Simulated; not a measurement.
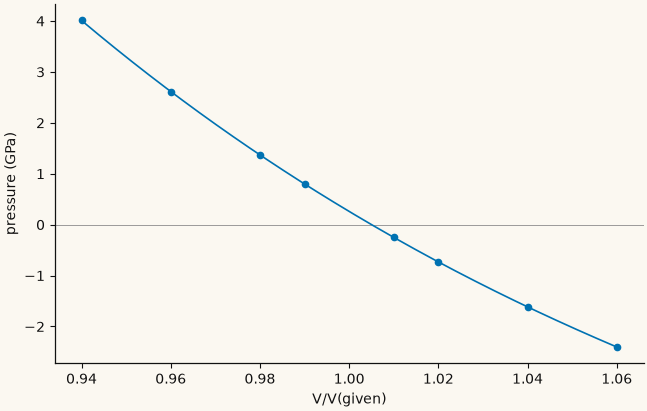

The plot gives the computed pressure against V/V(given).

Calculation: periodic Kohn-Sham DFT of a crystal at fixed atoms, scaled to the stated factor times the given cell; pressure positive in compression. Level: PBEsol.

Q: For which of these solids was it computed?
A. NbB₂, P6/mmm (No. 191), 9.1 Å³/atom
B. InSe, R3m (No. 160), 28.8 Å³/atom
C. AlN, P6_3mc (No. 186), 10.4 Å³/atom

A: B, InSe: pressure from −2.403 GPa to 4.010 GPa. The others give: AlN, pressure from −10.1 GPa to 9.4 GPa; NbB₂, pressure from −16.6 GPa to 12.1 GPa.

For AlN, limits of the calculation: the atomic fractions, and in a volume scan the shape, are frozen while scaling, which makes layered, chain and framework solids too stiff.

For InSe, limits of the calculation: field gradient without spin-orbit coupling on heavy atoms; the atomic fractions, and in a volume scan the shape, are frozen while scaling, which makes layered, chain and framework solids too stiff.

For NbB₂, limits of the calculation: PAW files made with PBE; field gradient without spin-orbit coupling on heavy atoms; no gap: field gradients move with the k mesh; the atomic fractions, and in a volume scan the shape, are frozen while scaling, which makes layered, chain and framework solids too stiff.

Run times: 16 timed runs behind this (inputs of 3 to 4 atoms) needed 5.7 to 18 s of wall time each (median 14 s), on one thread of various Arm Neoverse and Intel Xeon processors. Launch command of the longest: `dft run input.yaml --threads 1 --pin off --max-ram 6144MiB --backend cpu --events-out ev --progress --plain --runs-dir out`. The hosts were shared, and the program was a development build.
